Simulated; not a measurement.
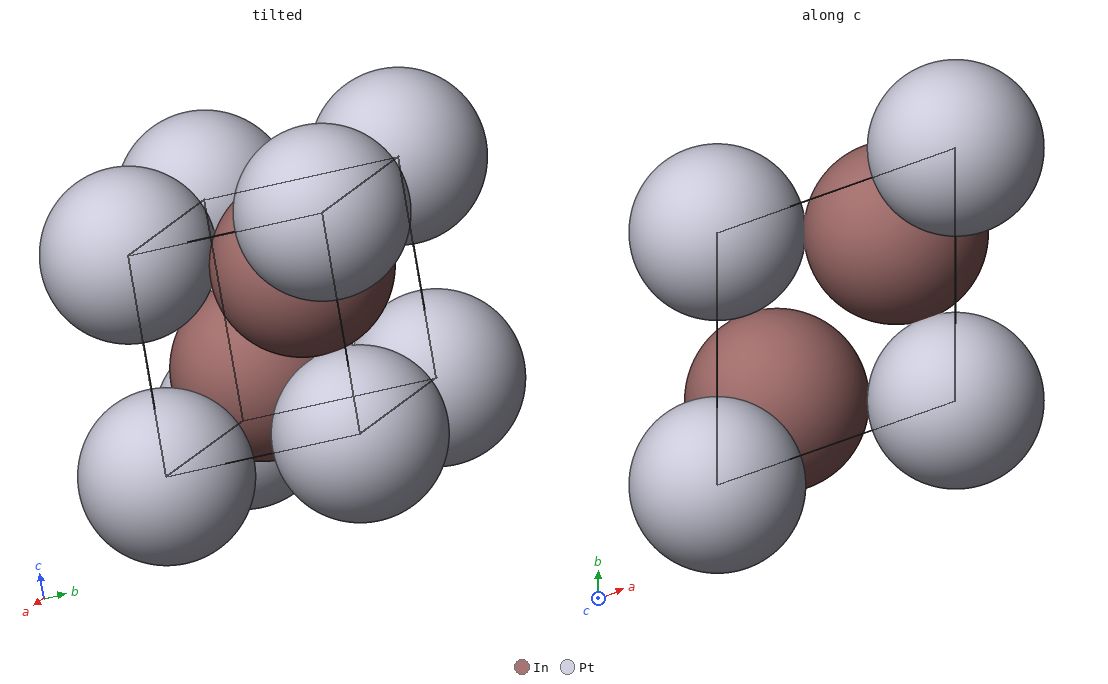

A space-filling rendering, viewed slightly off an axis and along the c axis. The frame is the simulation cell; atoms at its boundary are shown with their periodic copies.

Full input:
```yaml
crystal:
  lattice:
    - [0.0, 3.15215284, 3.15215284]
    - [3.15215284, 0.0, 3.15215284]
    - [3.15215284, 3.15215284, 0.0]
  atoms:
    - { symbol: In, position: [0.25, 0.25, 0.25] }
    - { symbol: In, position: [0.75, 0.75, 0.75] }
    - { symbol: Pt, position: [0.0, 0.0, 0.0] }
basis:
  ecutwfc: 420
kpoints:
  mp_grid: { grid: [12, 12, 12] }
hamiltonian:
  xc: pbe
scf:
  occupations: { method: gaussian, width: 0.1 }
output:
  forces: true
  stress: true
  eigenvalues: true
```

Run with an electronic-structure code, DFT PBE, scalar-relativistic, plane waves, PAW and these settings: wavefunction cutoff 420 eV, k-point mesh 12×12×12, Gaussian smearing of 0.1 eV, no spin polarisation.

### What is the band gap, if any?

No gap: in this calculation bands cross the Fermi level.

### How far is the cell from zero pressure?

The computed pressure is 9.2 GPa (compressed: it would expand).

Its origin is a structure as deposited in the Crystallography Open Database. The cell was then strained or its atoms displaced on purpose. A calculation with the program used it as input.

At this level of theory the run's own cell isn't at rest (compressed, at 9 GPa), so its distances can differ from those at equilibrium, the more so the softer the solid.

Run time: the PBE single point behind this (3 atoms in its input) needed 11 s of wall time on one thread (processor not recorded). The program was a development build.
